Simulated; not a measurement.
# SnGe3: what the fields show

The calculation's input:

```
crystal:
  lattice:
    - [2.9927535703, 2.9927535703, 0.0]
    - [-2.9927535703, 2.9927535703, 0.0]
    - [0.0, 0.0, 5.9855071407]
  atoms:
    - { symbol: Ge, position: [0.0, 0.0, 0.0] }
    - { symbol: Ge, position: [0.5, 0.5, 0.5] }
    - { symbol: Ge, position: [0.5, 0.0, 0.25] }
    - { symbol: Sn, position: [0.0, 0.5, 0.75] }
basis:
  ecutwfc: 420
kpoints:
  mp_grid: { grid: [10, 10, 8] }
hamiltonian:
  xc: pbe
scf:
  occupations: { method: gaussian, width: 0.1 }
output:
  forces: true
  stress: true
  eigenvalues: true
  write_density: true
  write_potential: true
  elf: true
  volumetric_format: npy
relax:
  adjacent_minimum: "off"
  f_tol: 0.015
  max_steps: 60
  cell: { stress_tol: 0.15 }
```

Command:

```sh
dft run input.yaml --threads 1 --pin off --max-ram 2560MiB --backend cpu --events-out ev --progress --plain --runs-dir out
```

Below, planes, directions and counts refer to the conventional cell (a = 4.23 Å, b = 4.23 Å, c = 6.02 Å, α = 90.00°, β = 90.00°, γ = 90.00°).

The fields are those of the relaxed geometry.

Space group P-4m2; a cell that goes back to a database of computed crystals (as listed there, or changed since), not necessarily the ambient phase.

All numbers below come from DFT PBE, scalar-relativistic, plane waves, PAW.

Core electrons are frozen (PAW), and the valence fields are smoothed inside the atomic spheres.

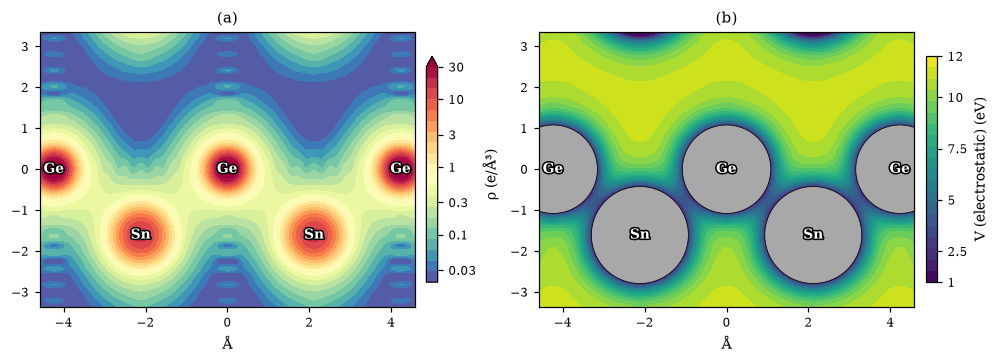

Figure 1. (a) valence pseudo-density; (b) electrostatic potential (local pseudopotential plus Hartree) felt by an electron on the (100) plane of the conventional cell. Grey discs cover the atomic cores in the potential map.

### What do the fields say about this system?

- The section cuts through Ge and Sn sites.
- Sn–Ge (2.66 Å): ρ at the midpoint is about 0.41 e/Å³.
- The density dies away to nearly zero in the voids.
- Outside the cores the potential energy rises away from the atoms and is highest about 2.5 Å from the nearest atoms; its zero is arbitrary.

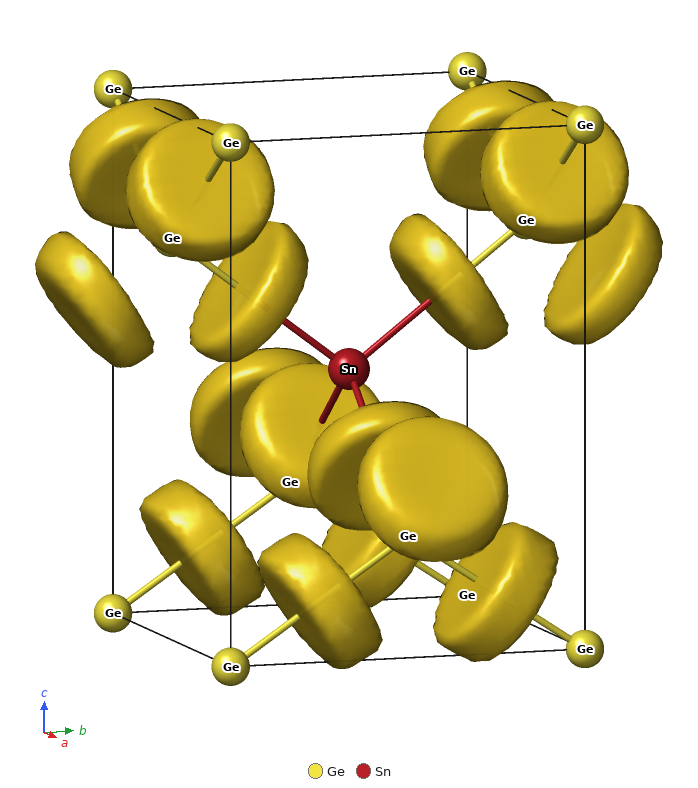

Figure 2. Isosurface of the electron localisation function at 0.55 (yellow), seen slightly off an axis. Core shells and regions of very low density are left out. Sticks mark near contacts.

### Describe the localisation domains.

The surface consists of four regions between bonded Ge–Ge atoms and four regions between bonded Ge–Sn atoms, counted in one cell of 4 atoms. Any copies at cell faces, edges or corners count once.


Ge–Ge (2.54 Å): the ELF peaks at about 0.75 between the atoms. Sn–Ge (2.66 Å): the ELF peaks at about 0.70 between the atoms.

### Does the calculation give a band gap?

It is metallic or semimetallic at this level of theory: no gap opens.

Time and hardware: the PBE cell relaxation behind this (4 atoms in its input) needed 3.9 min of wall time on one thread of Arm Neoverse V2, with a peak memory of 0.56 GiB. The host was shared, so the time is rough. The program was a development build.
